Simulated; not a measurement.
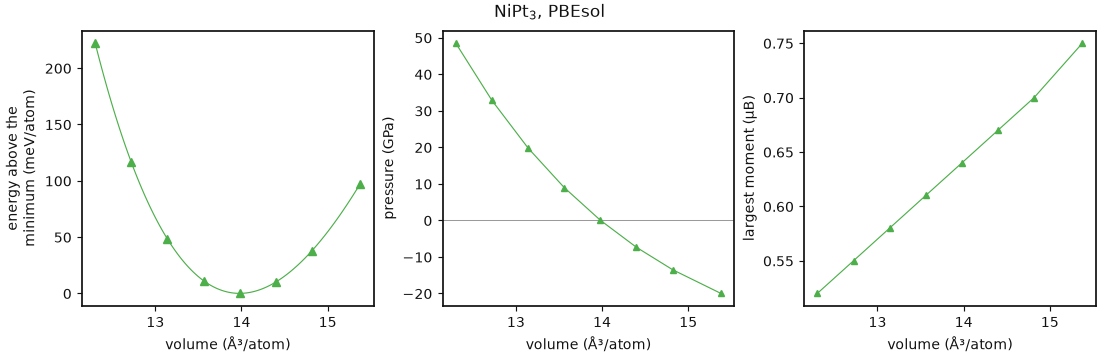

The plot gives the computed energy above the minimum, pressure and largest moment against volume for NiPt₃, space group Pm-3m (No. 221).

Cell as given: a = 3.824 Å, b = 3.824 Å, c = 3.824 Å, α = 90.00°, β = 90.00°, γ = 90.00°; 4 atoms.

Computed with an electronic-structure code: third-order Birch-Murnaghan fit to density functional energies at scaled volumes of the given relaxed cell, shape and atoms relaxed at each volume (as far as symmetry leaves them free); energies count from the fitted minimum; plane waves with PAW datasets, Γ-centred k mesh. Level: PBEsol, collinear spin. The state reached is ferromagnetic.

wave cutoff 420 eV; k mesh 12×12×12; occupations Gaussian; smearing width 0.1 eV.

Tabulate the plotted points.

```
volume (Å³/atom)  energy above the minimum (meV/atom)  pressure (GPa)  largest moment (μB)
          12.302                                222.1           48.50                 0.52
          12.722                                116.4           32.82                 0.55
          13.141                                 48.2           19.80                 0.58
          13.560                                 11.2            8.99                 0.61
          13.980                                  0.0            0.03                 0.64
          14.399                                 10.1           -7.38                 0.67
          14.818                                 38.0          -13.50                 0.70
          15.378                                 97.3          -19.99                 0.75
```

Wall-clock times with 4 atoms in the input, where recorded: PBEsol single point (7 runs), 16 to 23 s each; PBEsol cell relaxation, 84 s. They ran on one thread of Intel Xeon 6975P-C (Granite Rapids). Launch command: `dft run input.yaml --threads 1 --pin off --max-ram 2560MiB --backend cpu --events-out ev --progress --plain --runs-dir out`. The times give a sense of scale, and aren't a controlled comparison. The hosts were shared with other jobs. The program was a development build.
